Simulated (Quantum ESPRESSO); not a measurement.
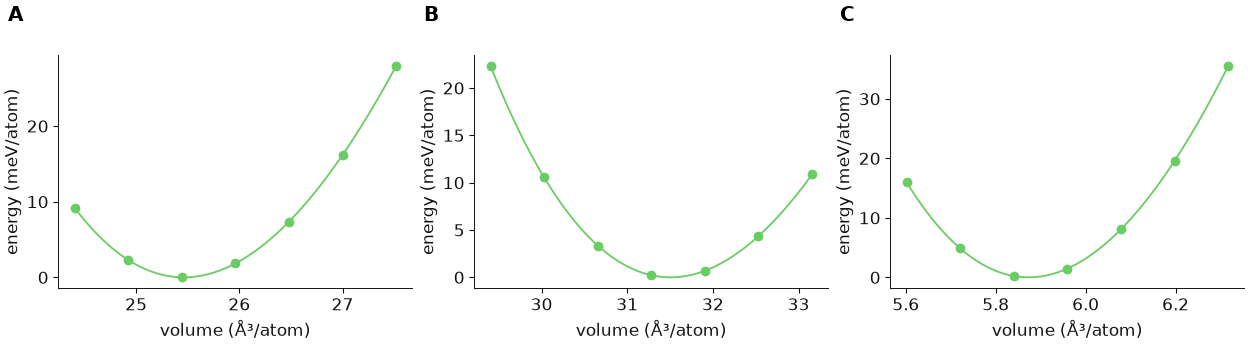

Each panel shows the energy against volume for one of these solids: BN, F-43m (No. 216); SnTe, Fm-3m (No. 225); YSn₃, Pm-3m (No. 221).

Computed with Quantum ESPRESSO 7.5: plane-wave DFT, no spin polarisation; energies at scaled volumes of the given cell, shape and fractions fixed, counted from the fit's minimum, third-order Birch-Murnaghan fit. Level: PBE with D3(BJ).

### Match the panels to the solids.

A is YSn₃ (energy from 0.01 meV/atom to 27.94 meV/atom, V0 25.46 Å³/atom, B0 62.1 GPa); B is SnTe (energy from 0.21 meV/atom to 22.31 meV/atom, V0 31.5 Å³/atom, B0 44.5 GPa); C is BN (energy from 0.22 meV/atom to 35.52 meV/atom, V0 5.873 Å³/atom, B0 380 GPa).

Time and hardware: 3 timed runs behind this (PBE+D3(BJ) equation of state; inputs of 2 to 4 atoms) needed 66 s to 5.4 min of wall time each, on one thread of various AMD EPYC and Intel Xeon processors. The hosts were shared with other jobs.
